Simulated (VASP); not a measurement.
## Ge: optical-spectrum calculation (part 2 of 4)

Continued. System: Ge (Fd-3m, 2 atoms in the cell). Method: Kohn-Sham DFT of a periodic cell, PBEsol with rVV10, VASP PAW PBE potentials, hard (VASP 6.6.1); cutoff 900 eV, 6×6×6 k-mesh, Gaussian smearing of 0.05 eV, non-collinear spins. The structure derives from an entry of the Crystallography Open Database.

Geometry of the input (Å; fractional positions):
```
0.0000  2.8289  2.8289
2.8289  0.0000  2.8289
2.8289  2.8289  0.0000
Ge 0.7500  0.7500  0.7500
Ge 0.5000  0.5000  0.5000
```

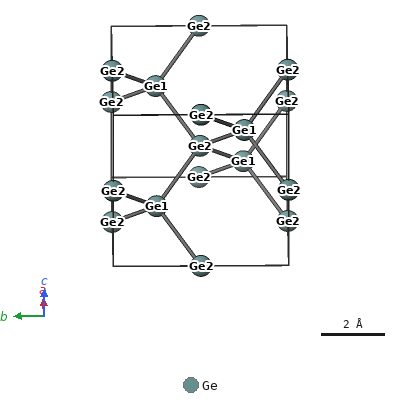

Figure 1. The structure as given in the input (ball-and-stick view of the cell 4 times as large as that of the calculation, set on its symmetry axes, seen at an oblique angle; atoms are numbered from 1 in the order of the input).

**Parts of OUTCAR, continued**
```
 k-point    24 :       0.5000    0.3333    0.0000
  band No.  band energies     occupation
      1     -19.0326      1.00000
      2     -19.0326      1.00000
      3     -19.0214      1.00000
      4     -19.0214      1.00000
      5     -18.9503      1.00000
      6     -18.9503      1.00000
      7     -18.8854      1.00000
      8     -18.8854      1.00000
      9     -18.8682      1.00000
     10     -18.8682      1.00000
     11     -18.8283      1.00000
     12     -18.8283      1.00000
     13     -18.8095      1.00000
     14     -18.8095      1.00000
     15     -18.7651      1.00000
     16     -18.7651      1.00000
     17     -18.6887      1.00000
     18     -18.6887      1.00000
     19     -18.6784      1.00000
     20     -18.6784      1.00000
     21      -4.1541      1.00000
     22      -4.1541      1.00000
     23      -1.9185      1.00000
     24      -1.9185      1.00000
     25       2.0063      1.00000
     26       2.0063      1.00000
     27       3.0057      1.00000
     28       3.0057      1.00000
     29       6.7316      0.00000
     30       6.7316      0.00000
     31       8.3687      0.00000
     32       8.3688      0.00000
     33      12.7451      0.00000
     34      12.7451      0.00000
     35      13.3698      0.00000
     36      13.3698      0.00000
     37      16.0911      0.00000
     38      16.0911      0.00000
     39      17.3616      0.00000
     40      17.3616      0.00000

 [... further k-points ...]

 [bands above 40 left out]

------------------------ aborting loop because EDIFF is reached ----------------------------------------

  FORCE on cell =-STRESS in cart. coord.  units (eV):
  Direction    XX          YY          ZZ          XY          YZ          ZX
  --------------------------------------------------------------------------------------
  -------------------------------------------------------------------------------------
  Total        0.1212299      0.1212299      0.1212299      0.0000106      0.0000106      0.0000106
  in kB        4.2897590      4.2897590      4.2897590      0.0003768      0.0003768      0.0003768
  external PRESSURE =       4.2897590 kB  Pullay stress =       0.0000000 kB

 VOLUME and BASIS-vectors are now :
 -----------------------------------------------------------------------------
  energy-cutoff  :      900.00
  volume of cell :       45.28
      direct lattice vectors                 reciprocal lattice vectors
     0.000000000  2.828910000  2.828910000    -0.176746521  0.176746521  0.176746521
     2.828910000  0.000000000  2.828910000     0.176746521 -0.176746521  0.176746521
     2.828910000  2.828910000  0.000000000     0.176746521  0.176746521 -0.176746521

 POSITION                                       TOTAL-FORCE (eV/Angst)
 -----------------------------------------------------------------------------------
      4.24336      4.24336      4.24336        -0.000001     -0.000001     -0.000001
      2.82891      2.82891      2.82891         0.000001      0.000001      0.000001
 -----------------------------------------------------------------------------------
    total drift:                               -0.000000      0.000000      0.000000

  FREE ENERGIE OF THE ION-ELECTRON SYSTEM (eV)
  ---------------------------------------------------
  free  energy   TOTEN  =        -9.3286598995 eV

  energy  without entropy=       -9.3282176448  energy(sigma->0) =       -9.32843877

 electrical conductivity sigma (Mega S m-1) (frequency dependency in vasprun.xml)
  --------------------------------------------------------------------------------------
       0.000       0.000       0.000
       0.000       0.000       0.000
       0.000       0.000       0.000

  frequency dependent IMAGINARY DIELECTRIC FUNCTION (independent particle, no local field effects) density-density
     E(ev)      X         Y         Z        XY        YZ        ZX
  --------------------------------------------------------------------------------------------------------------
     0.00000     0.00000     0.00000     0.00000     0.00000     0.00000     0.00000
     0.76558    23.23672    23.23672    23.23672    -0.00017    -0.00017    -0.00017
     1.53116   123.93771   123.93771   123.93771     0.00022     0.00022     0.00022
     2.29674     7.77134     7.77134     7.77134    -0.00001    -0.00001    -0.00001
     3.06233    23.48909    23.48909    23.48909    -0.00012    -0.00012    -0.00012
     3.82791    34.03612    34.03612    34.03612     0.00019     0.00019     0.00019
     4.59349     5.14220     5.14220     5.14220     0.00001     0.00001     0.00001
     5.35907     7.02551     7.02551     7.02551    -0.00000    -0.00000    -0.00000
     6.12465     3.86211     3.86211     3.86211     0.00000     0.00000     0.00000
     6.89023     5.09818     5.09818     5.09818     0.00000     0.00000     0.00000
     7.65581     2.64909     2.64909     2.64909     0.00000     0.00000     0.00000
     8.42140     0.76599     0.76599     0.76599     0.00000     0.00000     0.00000
     9.18698     0.49388     0.49388     0.49388     0.00000     0.00000     0.00000
     9.95256     1.38826     1.38826     1.38826     0.00000     0.00000     0.00000
    10.71814     0.84929     0.84929     0.84929     0.00000     0.00000     0.00000
    11.48372     0.67734     0.67734     0.67734     0.00000     0.00000     0.00000
    12.24930     0.40258     0.40258     0.40258     0.00000     0.00000     0.00000
    13.01488     0.30029     0.30029     0.30029     0.00000     0.00000     0.00000
    13.78047     0.45019     0.45019     0.45019     0.00000     0.00000     0.00000
    14.54605     0.26970     0.26970     0.26970     0.00000     0.00000     0.00000
    15.31163     0.25184     0.25184     0.25184     0.00000     0.00000     0.00000
    16.07721     0.17908     0.17908     0.17908     0.00000     0.00000     0.00000
    16.84279     0.19260     0.19260     0.19260     0.00000     0.00000     0.00000
    17.60837     0.13800     0.13800     0.13800     0.00000     0.00000     0.00000
    18.37395     0.09488     0.09488     0.09488     0.00000     0.00000     0.00000
    19.13954     0.04726     0.04726     0.04726     0.00000     0.00000     0.00000
    19.90512     0.10756     0.10756     0.10756     0.00000     0.00000     0.00000
    20.67070     0.06064     0.06064     0.06064     0.00000     0.00000     0.00000
    21.43628     0.07423     0.07423     0.07423     0.00000     0.00000     0.00000
    22.20186     0.04283     0.04283     0.04283     0.00000     0.00000     0.00000
    22.96744     0.03835     0.03835     0.03835     0.00000     0.00000     0.00000
    23.73302     0.04844     0.04844     0.04844     0.00000     0.00000     0.00000
    24.49861     0.03081     0.03081     0.03081     0.00000     0.00000     0.00000
    25.26419     0.05567     0.05567     0.05567     0.00000     0.00000     0.00000
    26.02977     0.11401     0.11401     0.11401     0.00000     0.00000     0.00000
    26.79535     0.05317     0.05317     0.05317     0.00000     0.00000     0.00000
    27.56093     0.19624     0.19624     0.19624     0.00000     0.00000     0.00000
    28.32651     0.16703     0.16703     0.16703     0.00000     0.00000     0.00000
    29.09209     0.09507     0.09507     0.09507     0.00000     0.00000     0.00000
    29.85768     0.08461     0.08461     0.08461     0.00000     0.00000     0.00000
    30.62326     0.13382     0.13382     0.13382     0.00000     0.00000     0.00000
    31.38884     0.12578     0.12578     0.12578     0.00000     0.00000     0.00000
    32.15442     0.10187     0.10187     0.10187     0.00000     0.00000     0.00000
    32.92000     0.07823     0.07823     0.07823     0.00000     0.00000     0.00000
    33.68558     0.10676     0.10676     0.10676    -0.00000    -0.00000    -0.00000
    34.45116     0.05473     0.05473     0.05473     0.00003     0.00003     0.00003
    35.21675     0.04280     0.04280     0.04280    -0.00000    -0.00000    -0.00000
    35.98233     0.07754     0.07754     0.07754    -0.00000    -0.00000    -0.00000
    36.74791     0.08126     0.08126     0.08126     0.00000     0.00000     0.00000
    37.51349     0.09641     0.09641     0.09641    -0.00003    -0.00003    -0.00003
    38.27907     0.07508     0.07508     0.07508    -0.00001    -0.00001    -0.00001
    39.04465     0.04792     0.04792     0.04792    -0.00000    -0.00000    -0.00000
    39.81023     0.01423     0.01423     0.01423    -0.00000    -0.00000    -0.00000
    40.57582     0.09741     0.09741     0.09741    -0.00000    -0.00000    -0.00000
    41.34140     0.06757     0.06757     0.06757     0.00000     0.00000     0.00000
    42.10698     0.07227     0.07227     0.07227    -0.00000    -0.00000    -0.00000
    42.87256     0.05763     0.05763     0.05763    -0.00000    -0.00000    -0.00000
    43.63814     0.05099     0.05099     0.05099    -0.00000    -0.00000    -0.00000
    44.40372     0.02364     0.02364     0.02364     0.00000     0.00000     0.00000
    45.16930     0.06146     0.06146     0.06146    -0.00000    -0.00000    -0.00000
    45.93489     0.06538     0.06538     0.06538     0.00000     0.00000     0.00000
    46.70047     0.10806     0.10806     0.10806    -0.00000    -0.00000    -0.00000
    47.46605     0.06848     0.06848     0.06848    -0.00000    -0.00000    -0.00000
    48.23163     0.05388     0.05388     0.05388    -0.00000    -0.00000    -0.00000
    48.99721     0.03480     0.03480     0.03480    -0.00000    -0.00000    -0.00000
    49.76279     0.05078     0.05078     0.05078    -0.00000    -0.00000    -0.00000
    50.52837     0.07830     0.07830     0.07830    -0.00000    -0.00000    -0.00000
    51.29396     0.09605     0.09605     0.09605    -0.00000    -0.00000    -0.00000
    52.05954     0.12995     0.12995     0.12995    -0.00000    -0.00000    -0.00000
    52.82512     0.07102     0.07102     0.07102    -0.00000    -0.00000    -0.00000
    53.59070     0.07266     0.07266     0.07266    -0.00000    -0.00000    -0.00000
    54.35628     0.04306     0.04306     0.04306     0.00017     0.00017     0.00017
    55.12186     0.04252     0.04252     0.04252    -0.00007    -0.00007    -0.00007
    55.88744     0.01452     0.01452     0.01452    -0.00004    -0.00004    -0.00004
    56.65303     0.03631     0.03631     0.03631    -0.00001    -0.00001    -0.00001
    57.41861     0.02397     0.02397     0.02397     0.00003     0.00003     0.00003
    58.18419     0.00725     0.00725     0.00725    -0.00000    -0.00000    -0.00000
    58.94977     0.00159     0.00159     0.00159     0.00000     0.00000     0.00000
    59.71535     0.00104     0.00104     0.00104    -0.00000    -0.00000    -0.00000
    60.48093     0.00084     0.00084     0.00084    -0.00000    -0.00000    -0.00000
    61.24651     0.00072     0.00072     0.00072    -0.00000    -0.00000    -0.00000
    62.01210     0.00064     0.00064     0.00064    -0.00001    -0.00001    -0.00001
    62.77768     0.00063     0.00063     0.00063    -0.00001    -0.00001    -0.00001
    63.54326     0.00160     0.00160     0.00160     0.00001     0.00001     0.00001
    64.30884     0.00051     0.00051     0.00051     0.00001     0.00001     0.00001
    65.07442     0.00045     0.00045     0.00045     0.00000     0.00000     0.00000
    65.84000     0.00042     0.00042     0.00042     0.00000     0.00000     0.00000
    66.60558     0.00039     0.00039     0.00039     0.00000     0.00000     0.00000
    67.37117     0.00037     0.00037     0.00037     0.00000     0.00000     0.00000
    68.13675     0.00035     0.00035     0.00035     0.00000     0.00000     0.00000
    68.90233     0.00033     0.00033     0.00033     0.00000     0.00000     0.00000
    69.66791     0.00031     0.00031     0.00031     0.00000     0.00000     0.00000
    70.43349     0.00030     0.00030     0.00030     0.00000     0.00000     0.00000
    71.19907     0.00028     0.00028     0.00028     0.00000     0.00000     0.00000
    71.96465     0.00027     0.00027     0.00027     0.00000     0.00000     0.00000
    72.73024     0.00026     0.00026     0.00026     0.00000     0.00000     0.00000
    73.49582     0.00025     0.00025     0.00025     0.00000     0.00000     0.00000
    74.26140     0.00024     0.00024     0.00024     0.00000     0.00000     0.00000
    75.02698     0.00023     0.00023     0.00023     0.00000     0.00000     0.00000
    75.79256     0.00022     0.00022     0.00022     0.00000     0.00000     0.00000

  frequency dependent      REAL DIELECTRIC FUNCTION (independent particle, no local field effects) density-density
     E(ev)        X           Y           Z          XY          YZ          ZX
  --------------------------------------------------------------------------------------------------------------
     0.00000  3402.35242  3402.35242  3402.35242    -0.02458    -0.02458    -0.02458
     0.76558   -29.91749   -29.91749   -29.91749     0.00060     0.00060     0.00060
     1.53116   -40.24016   -40.24016   -40.24016     0.00070     0.00070     0.00070
     2.29674     5.09479     5.09479     5.09479     0.00005     0.00005     0.00005
     3.06233    21.16158    21.16158    21.16158    -0.00001    -0.00001    -0.00001
     3.82791   -44.18854   -44.18854   -44.18854     0.00002     0.00002     0.00002
     4.59349   -11.50398   -11.50398   -11.50398     0.00001     0.00001     0.00001
     5.35907    -7.12533    -7.12533    -7.12533     0.00002     0.00002     0.00002
     6.12465    -6.34042    -6.34042    -6.34042     0.00001     0.00001     0.00001
     6.89023    -6.78077    -6.78077    -6.78077     0.00001     0.00001     0.00001
     7.65581    -4.87366    -4.87366    -4.87366     0.00001     0.00001     0.00001
     8.42140    -4.08401    -4.08401    -4.08401     0.00000     0.00000     0.00000
     9.18698    -2.94632    -2.94632    -2.94632     0.00000     0.00000     0.00000
     9.95256    -1.86172    -1.86172    -1.86172     0.00000     0.00000     0.00000
    10.71814    -1.91054    -1.91054    -1.91054     0.00000     0.00000     0.00000
    11.48372    -1.92858    -1.92858    -1.92858     0.00000     0.00000     0.00000
    12.24930    -1.47843    -1.47843    -1.47843     0.00000     0.00000     0.00000
    13.01488    -0.99667    -0.99667    -0.99667     0.00000     0.00000     0.00000
    13.78047    -0.79213    -0.79213    -0.79213     0.00000     0.00000     0.00000
    14.54605    -0.71701    -0.71701    -0.71701     0.00000     0.00000     0.00000
    15.31163    -0.52012    -0.52012    -0.52012     0.00000     0.00000     0.00000
    16.07721    -0.34208    -0.34208    -0.34208     0.00000     0.00000     0.00000
    16.84279    -0.28969    -0.28969    -0.28969    -0.00000    -0.00000    -0.00000
    17.60837    -0.14826    -0.14826    -0.14826     0.00000     0.00000     0.00000
    18.37395    -0.04352    -0.04352    -0.04352    -0.00000    -0.00000    -0.00000
    19.13954     0.12163     0.12163     0.12163    -0.00000    -0.00000    -0.00000
    19.90512     0.18591     0.18591     0.18591    -0.00000    -0.00000    -0.00000
    20.67070     0.23150     0.23150     0.23150    -0.00000    -0.00000    -0.00000
    21.43628     0.28970     0.28970     0.28970    -0.00000    -0.00000    -0.00000
    22.20186     0.33214     0.33214     0.33214    -0.00000    -0.00000    -0.00000
    22.96744     0.42347     0.42347     0.42347    -0.00000    -0.00000    -0.00000
    23.73302     0.46129     0.46129     0.46129    -0.00000    -0.00000    -0.00000
    24.49861     0.51964     0.51964     0.51964    -0.00000    -0.00000    -0.00000
    25.26419     0.60927     0.60927     0.60927    -0.00000    -0.00000    -0.00000
    26.02977     0.64272     0.64272     0.64272    -0.00000    -0.00000    -0.00000
    26.79535     0.63383     0.63383     0.63383    -0.00000    -0.00000    -0.00000
    27.56093     0.65258     0.65258     0.65258    -0.00000    -0.00000    -0.00000
    28.32651     0.59689     0.59689     0.59689    -0.00000    -0.00000    -0.00000
    29.09209     0.59062     0.59062     0.59062    -0.00000    -0.00000    -0.00000
    29.85768     0.62308     0.62308     0.62308    -0.00000    -0.00000    -0.00000
    30.62326     0.70366     0.70366     0.70366    -0.00000    -0.00000    -0.00000
    31.38884     0.67175     0.67175     0.67175    -0.00000    -0.00000    -0.00000
    32.15442     0.65358     0.65358     0.65358    -0.00001    -0.00001    -0.00001
    32.92000     0.69201     0.69201     0.69201     0.00001     0.00001     0.00001
    33.68558     0.70880     0.70880     0.70880    -0.00001    -0.00001    -0.00001
    34.45116     0.71008     0.71008     0.71008    -0.00002    -0.00002    -0.00002
    35.21675     0.77330     0.77330     0.77330    -0.00001    -0.00001    -0.00001
    35.98233     0.78471     0.78471     0.78471    -0.00000    -0.00000    -0.00000
    36.74791     0.71854     0.71854     0.71854    -0.00001    -0.00001    -0.00001
    37.51349     0.70953     0.70953     0.70953    -0.00004    -0.00004    -0.00004
    38.27907     0.74229     0.74229     0.74229     0.00001     0.00001     0.00001
    39.04465     0.76375     0.76375     0.76375     0.00001     0.00001     0.00001
    39.81023     0.81672     0.81672     0.81672     0.00000     0.00000     0.00000
    40.57582     0.85131     0.85131     0.85131     0.00000     0.00000     0.00000
    41.34140     0.77714     0.77714     0.77714     0.00001     0.00001     0.00001
    42.10698     0.79947     0.79947     0.79947    -0.00000    -0.00000    -0.00000
    42.87256     0.81131     0.81131     0.81131    -0.00000    -0.00000    -0.00000
    43.63814     0.79170     0.79170     0.79170    -0.00000    -0.00000    -0.00000
    44.40372     0.83600     0.83600     0.83600    -0.00000    -0.00000    -0.00000
    45.16930     0.84970     0.84970     0.84970    -0.00000    -0.00000    -0.00000
    45.93489     0.87254     0.87254     0.87254     0.00000     0.00000     0.00000
    46.70047     0.85366     0.85366     0.85366    -0.00000    -0.00000    -0.00000
    47.46605     0.82416     0.82416     0.82416    -0.00000    -0.00000    -0.00000
    48.23163     0.82902     0.82902     0.82902    -0.00000    -0.00000    -0.00000
    48.99721     0.83096     0.83096     0.83096    -0.00000    -0.00000    -0.00000
    49.76279     0.87540     0.87540     0.87540    -0.00000    -0.00000    -0.00000
    50.52837     0.85430     0.85430     0.85430    -0.00001    -0.00001    -0.00001
    51.29396     0.87453     0.87453     0.87453    -0.00001    -0.00001    -0.00001
    52.05954     0.83515     0.83515     0.83515    -0.00001    -0.00001    -0.00001
    52.82512     0.80390     0.80390     0.80390    -0.00001    -0.00001    -0.00001
    53.59070     0.79453     0.79453     0.79453    -0.00002    -0.00002    -0.00002
    54.35628     0.81591     0.81591     0.81591    -0.00012    -0.00012    -0.00012
    55.12186     0.82647     0.82647     0.82647    -0.00016    -0.00016    -0.00016
    55.88744     0.83605     0.83605     0.83605     0.00008     0.00008     0.00008
    56.65303     0.82918     0.82918     0.82918     0.00004     0.00004     0.00004
    57.41861     0.81931     0.81931     0.81931     0.00004     0.00004     0.00004
    58.18419     0.83873     0.83873     0.83873     0.00013     0.00013     0.00013
    58.94977     0.84981     0.84981     0.84981    -0.00003    -0.00003    -0.00003
    59.71535     0.85936     0.85936     0.85936    -0.00001    -0.00001    -0.00001
```

Command: `mpirun -np 1 vasp_ncl > vasp.out`.
